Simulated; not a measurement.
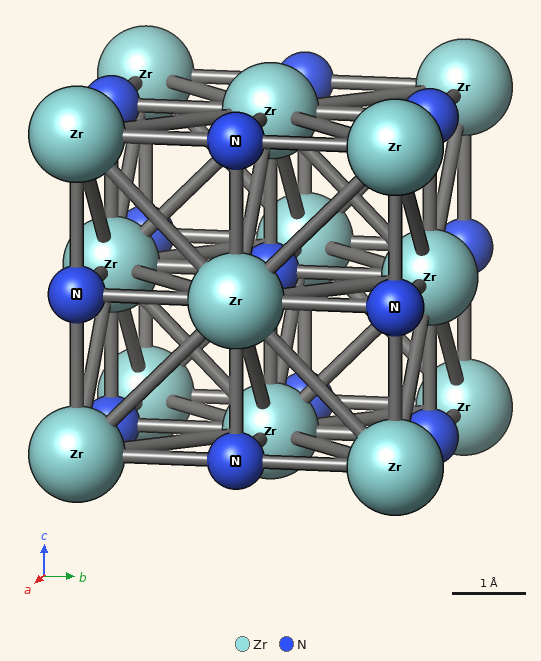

Phonons of crystalline ZrN at 0.98 times its rest volume, space group Fm-3m (No. 225), at the zone centre. A ball-and-stick model of the conventional cell (4 times the calculation's cell), seen slightly off an axis. Lengths and directions refer to the drawn axes.

All numbers below come from an electronic-structure code, DFT LDA, scalar-relativistic, plane waves, PAW. Set-up: plane-wave cutoff 420 eV; k-point mesh 16 × 16 × 16; occupations fermi dirac; smearing width 0.15 eV; no spin polarisation.

The frequencies depend somewhat on the k-mesh and the smearing.

### Give the spectrum at this point.

The calculation's cell holds 2 atoms, so there are 3 optical modes, in 1 level. The optical modes span T₁u. No level is unstable.

| level | symmetry | frequency (cm⁻¹) | activity |
| --- | --- | --- | --- |
| 1 | T₁u | 532 | infrared-active |

In this calculation the crystal has no gap, so free carriers would screen its infrared response.

The modes drawn as arrows (one member of each degenerate set):

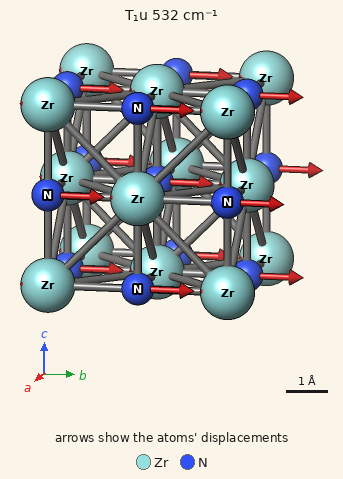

The LDA phonon run behind this took 30 s of wall time on one thread of Intel Xeon Platinum 8259CL (Skylake/Cascade Lake), with a peak memory of 0.69 GiB. Launch command: `dft run input.yaml --threads 1 --pin off --max-ram 3072MiB --backend cpu --events-out ev --progress --plain --runs-dir out`. The host was shared, and the program was a development build.
